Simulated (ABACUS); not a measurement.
Te

```
Te
1.0
     0.00000   -4.29641    0.00000
    -3.82029    2.14820    0.00000
     0.09429    0.00000   -5.97609
Te
3
Cartesian
  -3.7226 -2.1421 -5.9448
  -1.4061 -2.1623 -3.9541
  -2.3494 -0.0342 -2.0169
```

Space group P1; a structure from a database of computed crystals, not necessarily the ambient phase; changed on purpose from its base cell (atoms moved at random by about 0.05 A).

Level of theory: Kohn-Sham DFT of a periodic cell, PBE, PseudoDojo NC SR 0.4.1 PBE standard in ABACUS.

### Predict the valence pseudo-density and electron localisation function between the atoms.

Te–Te (3.03 Å): ρ is about 0.31 e/Å³ halfway; the ELF peaks at about 0.60 in the valence shell of Te, 1.3 Å from its nucleus, and is about 0.55 at the midpoint.
Te–Te (3.12 Å): the density is about 0.26 e/Å³ at the midpoint; the ELF peaks at about 0.65 between the atoms.

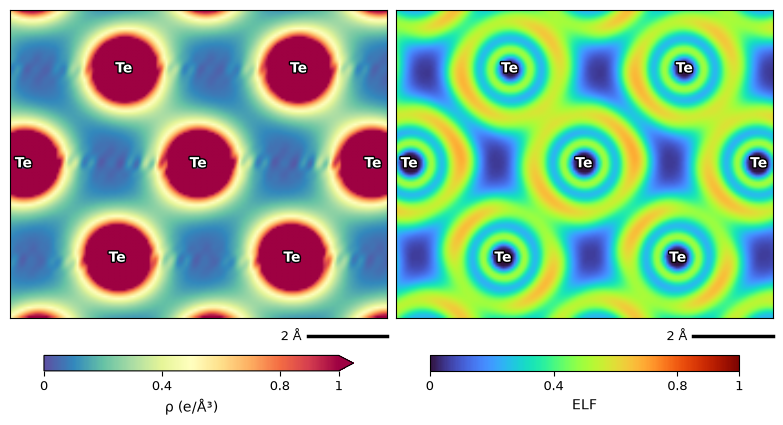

Computed valence pseudo-density and electron localisation function on the (101̄) plane of the conventional cell, in this order. 

The density is the valence pseudo-density of a pseudopotential calculation; it isn't the true density close to the nuclei.

The PBE single point behind this (3 atoms in its input) took 3 min of wall time on 4 MPI ranks of Intel Xeon Platinum 8259CL (Skylake/Cascade Lake). Launch command: `OMP_NUM_THREADS=1 mpirun -np 4 abacus > log`. The host was shared with other jobs, which can slow a run.
